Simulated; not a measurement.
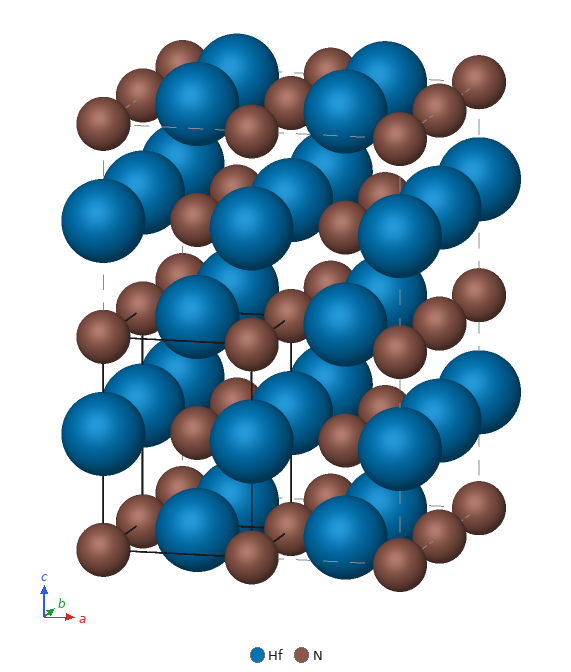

An orthographic spheres-only view of the structure, slightly off an axis. A 2×2×2 array of cells is drawn; the conventional unit cell has the solid edges. Cell: a = 3.195 Å, b = 3.195 Å, c = 4.518 Å, α = 90.00°, β = 90.00°, γ = 90.00°.

Notes on the structure:

- The stoichiometry is HfN.
- The structure has I4mm (No. 107) symmetry and a body-centred tetragonal lattice.
- The cell comprises 2 formula units: 2 Hf, 2 N.

The structure comes from a structure as deposited in the Crystallography Open Database. The cell was then strained or its atoms displaced on purpose. It was the input of a calculation with the program.

At this level of theory the cell isn't at rest (compressed, at 11 GPa and force components up to 2.5 eV/Å), so its distances can differ from those at equilibrium, the more so the softer the solid.

Run time: the PBE single point behind this (2 atoms in its input) took 9.2 s (wall time) on one thread of Intel Xeon 6975P-C (Granite Rapids), with a peak memory of 0.56 GiB. The host was shared, so the time is rough. The program was a development build.
